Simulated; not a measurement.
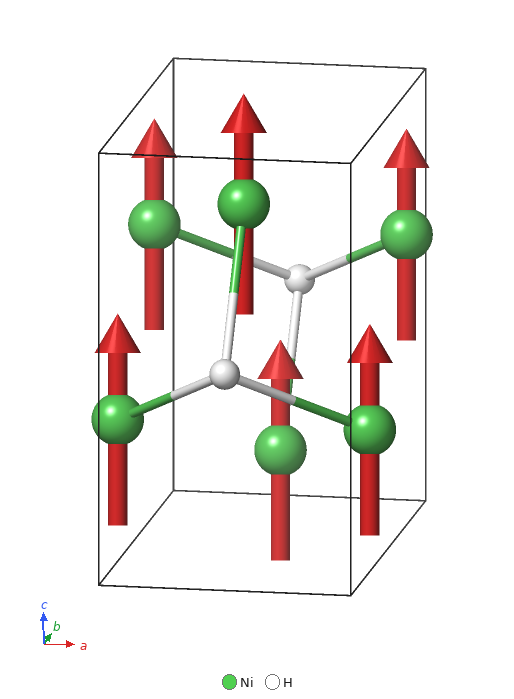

Crystal structure, ball-and-stick style, seen slightly off an axis. The edges of the cell (the run's own, in a reduced setting) are marked. Arrows are the site magnetic moments above 0.25 μB (those induced on non-metal atoms are left out); longer means larger, and red and blue are up and down (without spin-orbit coupling the axis itself is arbitrary).

This is the state reached for Ni4H. Calculation details: DFT PBE, scalar-relativistic, plane waves, PAW; cutoff 420 eV, k-points about 0.21 Å⁻¹ apart, Gaussian smearing of 0.1 eV, collinear spins.

Q: Name the magnetic order and give the moments.

A: Ferromagnetic (within this cell). Site moments: 4 Ni +0.4 to +0.5 μB. The net spin moment of the whole cell is 1.9 μB.

The cell started as a structure based on an entry of the Crystallography Open Database. It is drawn as it came out of a relaxation with DFT PBE, scalar-relativistic, plane waves, PAW.

Cost: the PBE cell relaxation behind this (5 atoms in its input) took 3.9 min (wall time) on 2 threads of Intel Xeon Platinum 8488C (Sapphire Rapids), with a peak memory of 1.6 GiB. The host was shared, and the program was a development build.
